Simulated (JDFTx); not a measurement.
## Energy of TiPd along an even scaling of the cell

System: TiPd (Pm-3m, 2 atoms in the cell).
Method: Kohn-Sham DFT of a periodic cell, r2SCAN, SG15-PBE-1.2, no spin polarisation (JDFTx 1.7.0 (patched build)).

The 7 runs differ only in the geometry, by an even scaling of the cell at fixed fractional positions. The structure derives from an entry of the Crystallography Open Database.

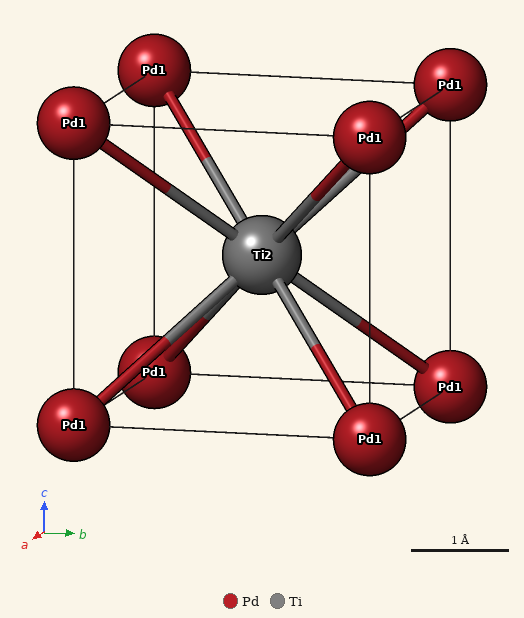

Figure 1. The structure of run 4 (ball-and-stick view of the cell of the calculation, seen slightly off an axis; atoms are numbered from 1 in the order of the input). An atom can appear more than once, as a periodic image.

**Input of run 4**
```
lattice Cubic 6.0093290763
coords-type Lattice
ion Pd     0.0000000000     0.0000000000     0.0000000000 1
ion Ti     0.5000000000     0.5000000000     0.5000000000 1

ion-species pseudo/Pd.upf
ion-species pseudo/Ti.upf
elec-cutoff 40 320
elec-ex-corr mgga-x-r2scan mgga-c-r2scan
kpoint-folding 6 6 6
elec-smearing Fermi 0.0018374661
elec-n-bands 22
electronic-SCF nIterations 100 energyDiffThreshold 1e-09
electronic-minimize nIterations 30 energyDiffThreshold 1e-7
forces-output-coords Cartesian

dump-name run.$VAR
dump End Ecomponents EigStats BandEigs Kpoints Forces Stress
```

Command:
```bash
jdftx -c 1 -i TiPd.in -o TiPd.out
```

Run 2 has the same physical settings and fractional positions; its lattice vectors (Å) are:
```
   3.137022    0.000000    0.000000
   0.000000    3.137022    0.000000
   0.000000    0.000000    3.137022
```

**Results, with one run withheld**

```csv
run,volume per atom (Å³),"free energy per atom, from the lowest run given (meV)",pressure (GPa)
1,15.114,7.90,5.71
2,15.436,?,?
3,15.757,0.00,−1.68
4,16.079,6.41,−4.80
5,16.400,18.74,−7.58
6,16.722,36.36,−10.06
7,17.043,58.68,−12.28
```

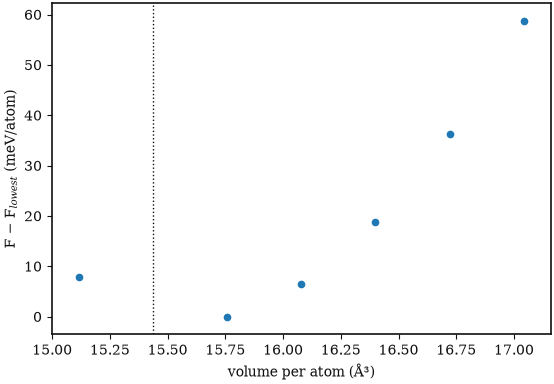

Figure 2. Free energy per atom of the runs given; the dotted line marks run 2.

Estimate the energy of run 2 from the others.

A cubic polynomial in V^(−2/3) (the Birch–Murnaghan form), fitted to the 6 runs given, misses them by at most 0.01 meV per atom. With x = V^(−2/3) − 0.15642 Å⁻², it reads F = 9.1445 − 5319.8 x + 7.0975e+05 x² + 1.1644e+06 x³ (meV per atom). At run 2 it gives 0.23 meV per atom, and the run itself gives 0.27. The slope of the fit gives a pressure −dF/dV of 1.89 GPa there, and the run prints 1.80 GPa. The two needn't agree exactly: the fit is approximate, and the printed stress carries an error of its own. The fit has its minimum at 15.605 Å³ per atom, where V d²F/dV² gives 169 GPa: the bulk modulus at this level, since symmetry fixes the shape and the positions.

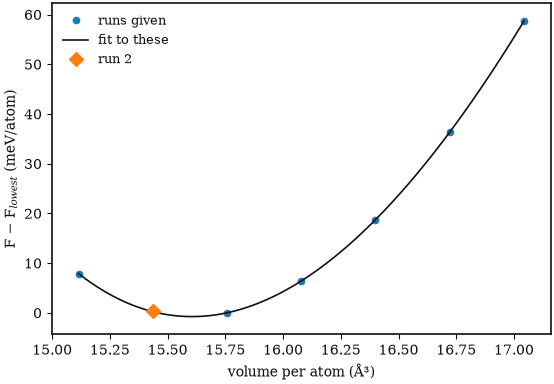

Figure 3. The fit and the withheld run.

**Some lines of the output (run 2)**
```
[...]
unit cell volume = 208.329
     Etot =     -184.4310182540222058
        F =     -184.4322357675719672
	HOMO-LUMO gap: +0.000494
	Optical gap  : +0.021177 at state 7 ( [ +0.000000 +0.333333 +0.333333 ] spin 0 )
```

Notes: Points of doubt noted for this run: metagga forces on grid.

Time and hardware: 7 timed runs behind this (r2SCAN equation of state; inputs of 2 atoms) took 86 s to 2.4 min of wall time each (median 95 s), on one thread of Intel Xeon 6975P-C (Granite Rapids). The hosts were shared with other jobs, which can slow a run.
